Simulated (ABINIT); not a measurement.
# Hubbard response calculation, with input and output: NiSi2 (part 3 of 3)

NiSi2 (3 atoms in the cell); Kohn-Sham DFT of a periodic cell, PBEsol, DFT+U, JTH PAW PBE v2.0, spin-polarised (ABINIT 10.8.3); cutoff 1115.67 eV, 4×4×4 k-mesh, fermi-dirac of 0.05 eV, collinear spins. The structure derives from an entry of the Crystallography Open Database.

Geometry of the input (Å; fractional positions):
```
0.0000  2.7030  2.7030
2.7030  0.0000  2.7030
2.7030  2.7030  0.0000
Ni 0.0000  0.0000  0.0000
Si 0.7500  0.7500  0.7500
Si 0.2500  0.2500  0.2500
```

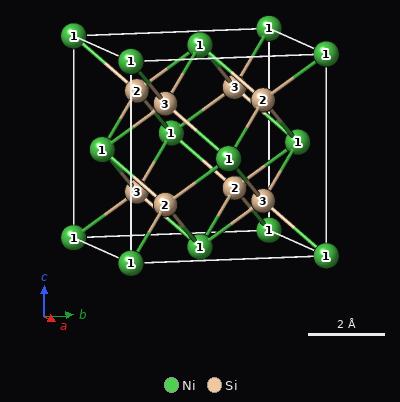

Fig. 1: The structure (ball-and-stick view of the cell 4 times as large as that of the calculation, set on its symmetry axes, seen slightly off an axis; atoms are numbered from 1 in the order of the input). An atom can appear more than once, as a periodic image.

Output, continued:
```
 cartesian coordinates (angstrom) at end:
    1      0.00000000000000     0.00000000000000     0.00000000000000
    2      4.05450000008299     4.05450000008299     4.05450000008299
    3      1.35150000002766     1.35150000002766     1.35150000002766

 cartesian forces (hartree/bohr) at end:
    1      0.00000000198615     0.00000000045700    -0.00000000025237
    2     -0.00000000189409    -0.00000000080288    -0.00000000025978
    3     -0.00000000009206     0.00000000034588     0.00000000051215
 frms,max,avg= 9.9484217E-10 1.9861505E-09   9.331E-11 -1.542E-10  4.137E-10 h/b

 cartesian forces (eV/Angstrom) at end:
    1      0.00000010213197     0.00000002349998    -0.00000001297753
    2     -0.00000009739781    -0.00000004128566    -0.00000001335824
    3     -0.00000000473415     0.00000001778568     0.00000002633577
 frms,max,avg= 5.1156841E-08 1.0213197E-07   4.798E-09 -7.931E-09  2.127E-08 e/A
 length scales=  7.223703483320  7.223703483320  7.223703483320 bohr
              =  3.822619259100  3.822619259100  3.822619259100 angstroms
 Fermi (or HOMO) energy (hartree) =   0.37824   Average Vxc (hartree)=  -0.43281
 Magnetization (Bohr magneton)=  7.57236247E-08
 Total spin up =  1.30000000E+01   Total spin down =  1.30000000E+01
 Eigenvalues (hartree) for nkpt=  36  k points, SPIN UP:
 kpt#   1, nband= 18, wtk=  0.01563, kpt=  0.0000  0.0000  0.0000 (reduced coord)
  -3.45547   -2.00529   -2.00529   -2.00529   -0.12757    0.18980    0.18980    0.18980
   0.25216    0.25216    0.37225    0.44553    0.44553    0.44553    0.46635    0.46635
   0.46635    0.55529
      occupation numbers for kpt#   1
   1.00000    1.00000    1.00000    1.00000    1.00000    1.00000    1.00000    1.00000
   1.00000    1.00000    0.96303    0.00000    0.00000    0.00000    0.00000    0.00000
   0.00000    0.00000
 prteigrs : prtvol=0 or 1, do not print more k-points.

 Eigenvalues (hartree) for nkpt=  36  k points, SPIN DOWN:
 kpt#   1, nband= 18, wtk=  0.01563, kpt=  0.0000  0.0000  0.0000 (reduced coord)
  -3.45547   -2.00529   -2.00529   -2.00529   -0.12757    0.18980    0.18980    0.18980
   0.25216    0.25216    0.37225    0.44553    0.44553    0.44553    0.46635    0.46635
   0.46635    0.55529
      occupation numbers for kpt#   1
   1.00000    1.00000    1.00000    1.00000    1.00000    1.00000    1.00000    1.00000
   1.00000    1.00000    0.96303    0.00000    0.00000    0.00000    0.00000    0.00000
   0.00000    0.00000
 prteigrs : prtvol=0 or 1, do not print more k-points.

--- !EnergyTerms
iteration_state     : {dtset: 2, }
comment             : Components of total free energy in Hartree
kinetic             :  3.21365594098609E+01
hartree             :  6.47307857039047E+01
xc                  : -1.14840061966883E+01
Ewald energy        : -9.28967318803416E+01
psp_core            :  3.06847981216654E+00
local_psp           : -1.72069284048258E+02
PAW spherical_terms : -2.26022494698878E+00
internal            : -1.78774422146344E+02
'-kT*entropy'       : -6.52467533005309E-04
total_energy        : -1.78775074613877E+02
total_energy_eV     : -4.86471760647229E+03
...

--- !EnergyTermsDC
iteration_state     : {dtset: 2, }
comment             : '"Double-counting" decomposition of free energy'
band_energy         : -1.53809511834150E+01
Ewald energy        : -9.28967318803416E+01
psp_core            :  3.06847981216654E+00
xc_dc               : -6.39576930307123E+01
PAW spherical_terms : -9.59379336095651E+00
internal            : -1.78760689643259E+02
'-kT*entropy'       : -6.52467533005309E-04
total_energy_dc     : -1.78761342110792E+02
total_energy_dc_eV  : -4.86434392602671E+03
...

--- !EnergyTermsWithPAWCore
iteration_state     : {dtset: 2, }
comment             : 'Components of total free energy, including PAW core contributions'
Total energy        : -2.09858410875761E+03
Total energy DC     : -2.09857037625453E+03
Total energy (eV)   : -5.71053827530812E+04
Total energy DC (eV): -5.71050090726356E+04
...

 Cartesian components of stress tensor (hartree/bohr^3)
  sigma(1 1)=  5.94224747E-06  sigma(3 2)=  5.67826139E-11
  sigma(2 2)=  5.94208915E-06  sigma(3 1)=  9.11784047E-11
  sigma(3 3)=  5.94224036E-06  sigma(2 1)=  6.45730411E-11

-Cartesian components of stress tensor (GPa)         [Pressure= -1.7483E-01 GPa]
- sigma(1 1)=  1.74826957E-01  sigma(3 2)=  1.67060218E-06
- sigma(2 2)=  1.74822298E-01  sigma(3 1)=  2.68256128E-06
- sigma(3 3)=  1.74826747E-01  sigma(2 1)=  1.89980446E-06

================================================================================
== DATASET  3 ==================================================================

--- !DatasetInfo
iteration_state: {dtset: 3, }
dimensions: {natom: 3, nkpt: 36, mband: 18, nsppol: 2, nspinor: 1, nspden: 2, mpw: 3362, }
cutoff_energies: {ecut:  41.0, pawecutdg:  63.0, }
electrons: {nelect:   2.60000000E+01, charge:   0.00000000E+00, occopt:   3.00000000E+00, tsmear:   1.83747000E-03, }
meta: {optdriver: 0, ionmov: 0, optcell: 0, iscf: 17, paral_kgb: 0, }
...

 Real(R)+Recip(G) space primitive vectors, cartesian coordinates (Bohr,Bohr^-1):
 R(1)=  0.0000000  5.1079297  5.1079297  G(1)= -0.0978870  0.0978870  0.0978870
 R(2)=  5.1079297  0.0000000  5.1079297  G(2)=  0.0978870 -0.0978870  0.0978870
 R(3)=  5.1079297  5.1079297  0.0000000  G(3)=  0.0978870  0.0978870 -0.0978870
 Unit cell volume ucvol=  2.6654144E+02 bohr^3
 Angles (23,13,12)=  6.00000000E+01  6.00000000E+01  6.00000000E+01 degrees

 Coarse grid specifications (used for wave-functions):

 getcut: wavevector=  0.0000  0.0000  0.0000  ngfft=  45  45  45
         ecut(hartree)=     41.000   => boxcut(ratio)=   2.11318

 Fine grid specifications (used for densities):

 getcut: wavevector=  0.0000  0.0000  0.0000  ngfft=  54  54  54
         ecut(hartree)=     63.000   => boxcut(ratio)=   2.09289
--------------------------------------------------------------------------------

-inwffil : will read wavefunctions from disk file runi_DS3_WFK

 ******************************************
 DFT+U Method used: FLL
 ******************************************

================================================================================

--- !BeginCycle
iteration_state: {dtset: 3, }
solver: {iscf: 17, nstep: 120, nline: 4, wfoptalg: 10, }
tolerances: {tolvrs: 1.00E-09, }
...

     iter   Etot(hartree)      deltaE(h)  residm     nres2   difmagsph maxmagsph
 ETOT  1  -178.74766986700    -1.787E+02 4.828E-08 1.072E-01 4.753E-08 4.753E-08
 ETOT  2  -178.74779825268    -1.284E-04 1.564E-06 3.646E-01 4.969E-07 4.494E-07
 ETOT  3  -178.74761241781     1.858E-04 3.044E-05 1.956E-04 1.015E-05 9.704E-06
 ETOT  4  -178.74761805743    -5.640E-06 1.138E-06 2.213E-04 9.151E-06 5.532E-07
 ETOT  5  -178.74761782037     2.371E-07 1.387E-08 2.366E-05 1.770E-07 7.172E-07
 ETOT  6  -178.74761780469     1.568E-08 3.437E-09 2.196E-06 4.095E-07 3.081E-07
 ETOT  7  -178.74761780382     8.720E-10 5.587E-10 7.897E-08 1.583E-07 1.981E-07
 ETOT  8  -178.74761780458    -7.594E-10 7.429E-10 8.025E-08 5.146E-08 1.467E-07
 ETOT  9  -178.74761780454     3.621E-11 1.086E-11 4.626E-09 6.591E-08 8.257E-08
 ETOT 10  -178.74761780455    -4.377E-12 5.153E-12 1.460E-10 2.479E-08 5.808E-08

 At SCF step   10       nres2   =  1.46E-10 < tolvrs=  1.00E-09 =>converged.

 Cartesian components of stress tensor (hartree/bohr^3)
  sigma(1 1)=  5.91043192E-06  sigma(3 2)=  2.41127667E-10
  sigma(2 2)=  5.91031150E-06  sigma(3 1)=  1.06946569E-10
  sigma(3 3)=  5.91048684E-06  sigma(2 1)=  2.54655625E-10

--- !ResultsGS
iteration_state: {dtset: 3, }
comment   : Summary of ground state results
lattice_vectors:
- [  0.0000000,   5.1079297,   5.1079297, ]
- [  5.1079297,   0.0000000,   5.1079297, ]
- [  5.1079297,   5.1079297,   0.0000000, ]
lattice_lengths: [   7.22370,    7.22370,    7.22370, ]
lattice_angles: [ 60.000,  60.000,  60.000, ] # degrees, (23, 13, 12)
lattice_volume:   2.6654144E+02
convergence: {deltae: -4.377E-12, res2:  1.460E-10, residm:  5.153E-12, diffor: null, }
etotal    :  -1.78747618E+02
entropy   :   0.00000000E+00
fermie    :   3.78305934E-01
cartesian_stress_tensor: # hartree/bohr^3
- [  5.91043192E-06,   2.54655625E-10,   1.06946569E-10, ]
- [  2.54655625E-10,   5.91031150E-06,   2.41127667E-10, ]
- [  1.06946569E-10,   2.41127667E-10,   5.91048684E-06, ]
pressure_GPa:  -1.7389E-01
xred      :
- [  0.0000E+00,   0.0000E+00,   0.0000E+00, Ni]
- [  7.5000E-01,   7.5000E-01,   7.5000E-01, Si]
- [  2.5000E-01,   2.5000E-01,   2.5000E-01, Si]
cartesian_forces: # hartree/bohr
- [  1.58206884E-08,   5.43957718E-09,  -7.10817887E-09, ]
- [ -9.26419620E-09,  -3.29932346E-09,   1.83459120E-09, ]
- [ -6.55649216E-09,  -2.14025372E-09,   5.27358767E-09, ]
force_length_stats: {min:   8.68210817E-09, max:   1.81771666E-08, mean:   1.22877012E-08, }
...

 Integrated electronic and magnetization densities in atomic spheres:
 ------------------------------------------------------------------------------------------------------------
 Radius=ratsph(iatom), smearing ratsm=  0.0000. Diff(up-dn)=approximate z local magnetic moment.
    Atom    Radius    up_density   dn_density  Total(up+dn)  Diff(up-dn)
    1 Ni   1.81432     7.973124     7.973124     15.946248     0.000000
    2 Si   1.90945     0.750536     0.750536      1.501073    -0.000000
    3 Si   1.90945     0.750536     0.750536      1.501073    -0.000000
 ------------------------------------------------------------------------------------------------------------
  Sum:                 9.474197     9.474197     18.948393    -0.000000
 Total magnetization (from the atomic spheres):               -0.000000
 Total magnetization (exact up - dn):                         -0.000000

 ---------- DFT+U DATA ---------------------------------------------------

 ====== For Atom     1, occupations for correlated orbitals. lpawu =   2

 Atom   1. Occ. for lpawu and for spin  1 =   3.73301
 Atom   1. Occ. for lpawu and for spin  2 =   3.73301
 => On atom   1,  local Mag. for lpawu is       -0.000000

 == Occupation matrix for correlated orbitals:

 Occupation matrix for spin  1
     0.72107    0.00000   -0.00000    0.00000   -0.00000
     0.00000    0.72107    0.00000    0.00000   -0.00000
    -0.00000    0.00000    0.78490    0.00000   -0.00000
     0.00000    0.00000    0.00000    0.72107   -0.00000
    -0.00000   -0.00000   -0.00000   -0.00000    0.78490

 Occupation matrix for spin  2
     0.72107    0.00000   -0.00000    0.00000   -0.00000
     0.00000    0.72107    0.00000    0.00000   -0.00000
    -0.00000    0.00000    0.78490   -0.00000    0.00000
     0.00000    0.00000   -0.00000    0.72107    0.00000
    -0.00000   -0.00000    0.00000    0.00000    0.78490

 ---------- calculate U, (J) start ----------

 All pawujat  ok and equal to   1
 macro_uj=1 and nspden=2: standard determination of Hubbard U-parameter

*********************************************************************
************************  Linear Response U  ************************

 Info printed for perturbed atom:    1

  Perturbations           Occupations
 --------------- -----------------------------
    alpha [eV]     Unscreened      Screened
 --------------- -----------------------------
   0.0000000000   7.4785188290   7.4785188290
   0.1000000000   7.4600968150   7.4660245459

                    Scalar response functions:
                    Chi0 [eV^-1]:     -0.40938
                    Chi [eV^-1]:      -0.12494

 The scalar U from the two-point regression scheme is   5.56093 eV.
*********************************************************************
*********************************************************************
Note: For more reliable linear regressions of the response
matrices, it is advised that you have more than two points.
See the LRUJ protocol for more information.

 URES      ii    nat       r_max    U(J)[eV]   U_ASA[eV]   U_inf[eV]
 URES       1      1     0.00000     1.39023     1.11877     1.08222
 URES       2      8    10.21590     4.87440     3.92259     3.79445
 URES       3     27    12.51180     5.35523     4.30953     4.16876
 URES       4     64    20.43170     5.47406     4.40516     4.26126
 URES       5    125    21.67110     5.51645     4.43927     4.29425
 URES       6    216    30.64760     5.53519     4.45435     4.30884

 ---------- calculate U, (J) end --------------

================================================================================

 ----iterations are completed or convergence reached----

 Mean square residual over all n,k,spin=   36.511E-14; max=  51.526E-13
 reduced coordinates (array xred) for    3 atoms
       0.000000000000      0.000000000000      0.000000000000
       0.750000000000      0.750000000000      0.750000000000
       0.250000000000      0.250000000000      0.250000000000
 rms dE/dt=  5.3174E-08; max dE/dt=  3.2677E-08; dE/dt below (all hartree)
    1       0.000000007952     -0.000000060180     -0.000000140093
    2       0.000000006910      0.000000022273      0.000000032677
    3      -0.000000016576     -0.000000009124      0.000000012925

 cartesian coordinates (angstrom) at end:
    1      0.00000000000000     0.00000000000000     0.00000000000000
    2      4.05450000008299     4.05450000008299     4.05450000008299
    3      1.35150000002766     1.35150000002766     1.35150000002766

 cartesian forces (hartree/bohr) at end:
    1      0.00000001582069     0.00000000543958    -0.00000000710818
    2     -0.00000000926420    -0.00000000329932     0.00000000183459
    3     -0.00000000655649    -0.00000000214025     0.00000000527359
 frms,max,avg= 7.4971475E-09 1.5820688E-08   4.562E-09  1.605E-09 -1.493E-09 h/b

 cartesian forces (eV/Angstrom) at end:
    1      0.00000081353250     0.00000027971431    -0.00000036551725
    2     -0.00000047638412    -0.00000016965803     0.00000009433847
    3     -0.00000033714838    -0.00000011005627     0.00000027117878
 frms,max,avg= 3.8551882E-07 8.1353250E-07   2.346E-07  8.251E-08 -7.676E-08 e/A
 length scales=  7.223703483320  7.223703483320  7.223703483320 bohr
              =  3.822619259100  3.822619259100  3.822619259100 angstroms
 Fermi (or HOMO) energy (hartree) =   0.37831   Average Vxc (hartree)=  -0.43284
 Magnetization (Bohr magneton)=  2.08015978E-07
 Total spin up =  1.29999999E+01   Total spin down =  1.30000001E+01
 Eigenvalues (hartree) for nkpt=  36  k points, SPIN UP:
 kpt#   1, nband= 18, wtk=  0.01563, kpt=  0.0000  0.0000  0.0000 (reduced coord)
  -3.45699   -2.00677   -2.00677   -2.00677   -0.12756    0.19006    0.19006    0.19006
   0.25252    0.25252    0.37235    0.44575    0.44575    0.44575    0.46625    0.46625
   0.46625    0.55538
      occupation numbers for kpt#   1
   1.00000    1.00000    1.00000    1.00000    1.00000    1.00000    1.00000    1.00000
   1.00000    1.00000    0.96237    0.00000    0.00000    0.00000    0.00000    0.00000
   0.00000    0.00000
 prteigrs : prtvol=0 or 1, do not print more k-points.

 Eigenvalues (hartree) for nkpt=  36  k points, SPIN DOWN:
 kpt#   1, nband= 18, wtk=  0.01563, kpt=  0.0000  0.0000  0.0000 (reduced coord)
  -3.45699   -2.00677   -2.00677   -2.00677   -0.12756    0.19006    0.19006    0.19006
   0.25252    0.25252    0.37235    0.44575    0.44575    0.44575    0.46625    0.46625
   0.46625    0.55538
      occupation numbers for kpt#   1
   1.00000    1.00000    1.00000    1.00000    1.00000    1.00000    1.00000    1.00000
   1.00000    1.00000    0.96237    0.00000    0.00000    0.00000    0.00000    0.00000
   0.00000    0.00000
 prteigrs : prtvol=0 or 1, do not print more k-points.

--- !EnergyTerms
iteration_state     : {dtset: 3, }
comment             : Components of total free energy in Hartree
kinetic             :  3.21261980364583E+01
hartree             :  6.47087796136410E+01
xc                  : -1.14829156390631E+01
Ewald energy        : -9.28967318803416E+01
psp_core            :  3.06847981216654E+00
local_psp           : -1.72040881113305E+02
PAW spherical_terms : -2.25733248119083E+00
internal            : -1.78774403651635E+02
'-kT*entropy'       : -6.53148594344779E-04
total_energy        : -1.78775056800229E+02
total_energy_eV     : -4.86471712173823E+03
...

--- !EnergyTermsDC
iteration_state     : {dtset: 3, }
comment             : '"Double-counting" decomposition of free energy'
band_energy         : -1.53893107366100E+01
Ewald energy        : -9.28967318803416E+01
psp_core            :  3.06847981216654E+00
xc_dc               : -6.39360138559179E+01
PAW spherical_terms : -9.59338799525072E+00
internal            : -1.78746964655954E+02
'-kT*entropy'       : -6.53148594344779E-04
total_energy_dc     : -1.78747617804548E+02
total_energy_dc_eV  : -4.86397046862855E+03
...

--- !EnergyTermsWithPAWCore
iteration_state     : {dtset: 3, }
comment             : 'Components of total free energy, including PAW core contributions'
Total energy        : -2.09858409094396E+03
Total energy DC     : -2.09855665194828E+03
Total energy (eV)   : -5.71053822683471E+04
Total energy DC (eV): -5.71046356152374E+04
...

 Cartesian components of stress tensor (hartree/bohr^3)
  sigma(1 1)=  5.91043192E-06  sigma(3 2)=  2.41127667E-10
  sigma(2 2)=  5.91031150E-06  sigma(3 1)=  1.06946569E-10
  sigma(3 3)=  5.91048684E-06  sigma(2 1)=  2.54655625E-10

-Cartesian components of stress tensor (GPa)         [Pressure= -1.7389E-01 GPa]
- sigma(1 1)=  1.73890911E-01  sigma(3 2)=  7.09422089E-06
- sigma(2 2)=  1.73887368E-01  sigma(3 1)=  3.14647668E-06
- sigma(3 3)=  1.73892526E-01  sigma(2 1)=  7.49222717E-06

== END DATASET(S) ==============================================================
================================================================================

 -outvars: echo values of variables after computation  --------
            acell      7.2237034833E+00  7.2237034833E+00  7.2237034833E+00 Bohr
           etotal1    -1.7880258391E+02
           etotal2    -1.7876134211E+02
           etotal3    -1.7874761780E+02
            fcart1     7.3187966147E-09  5.1862222460E-09  1.3773256584E-10
                       5.0883361265E-09  1.3943123349E-09  1.3924056767E-08
                      -1.2407132741E-08 -6.5805345809E-09 -1.4061789333E-08
            fcart2     1.9861505262E-09  4.5700191361E-10 -2.5237280393E-10
                      -1.8940858761E-09 -8.0287824274E-10 -2.5977644850E-10
                      -9.2064650097E-11  3.4587632912E-10  5.1214925243E-10
            fcart3     1.5820688358E-08  5.4395771836E-09 -7.1081788655E-09
                      -9.2641962011E-09 -3.2993234607E-09  1.8345911980E-09
                      -6.5564921572E-09 -2.1402537228E-09  5.2735876675E-09
            rprim      0.0000000000E+00  7.0710678120E-01  7.0710678120E-01
                       7.0710678120E-01  0.0000000000E+00  7.0710678120E-01
                       7.0710678120E-01  7.0710678120E-01  0.0000000000E+00
           strten1     5.9816532417E-06  5.9813981003E-06  5.9820988219E-06
                      -1.1024738340E-09 -1.9590262147E-10 -6.1244062067E-10
           strten2     5.9422474728E-06  5.9420891464E-06  5.9422403642E-06
                       5.6782613894E-11  9.1178404718E-11  6.4573041129E-11
           strten3     5.9104319230E-06  5.9103115044E-06  5.9104868369E-06
                       2.4112766685E-10  1.0694656852E-10  2.5465562543E-10
           xangst      0.0000000000E+00  0.0000000000E+00  0.0000000000E+00
                       4.0545000001E+00  4.0545000001E+00  4.0545000001E+00
                       1.3515000000E+00  1.3515000000E+00  1.3515000000E+00
             xred      0.0000000000E+00  0.0000000000E+00  0.0000000000E+00
                       7.5000000000E-01  7.5000000000E-01  7.5000000000E-01
                       2.5000000000E-01  2.5000000000E-01  2.5000000000E-01
 Calculation completed.
```

File lruj.log:
```
.Version 10.8.3 of LRUJ
--------------------------------------------------------|---------------------------------------
 Linear:        -0.4061334    -0.1249570     5.5405067  |    0.0001562    0.0000007    0.0009478
 Quadratic:     -0.4063513    -0.1249561     5.5418833  |    0.0000048    0.0000002    0.0000316
*************************************************************************************************
*************************************************************************************************
```

Key numbers:

```csv
quantity,value
outcome,converged
space group (tolerance 0.01 Å),Fm-3m (225)
electrons treated,26
free energy,−4864.7177 eV
Fermi energy,10.291 eV
gap on the k-point mesh,none (metallic)
net moment of the cell,0.00 μB
pressure,−0.17 GPa
largest force (length of the vector),under 0.001 eV/Å
hardware,"1 thread of Arm Neoverse V1, 112 GiB of memory available, shared host"
```

Notes:

Points of doubt noted for this run: cell small for linear response; moments collapsed. The k-point mesh may be coarse for a cell of this size, so the results may not be converged.
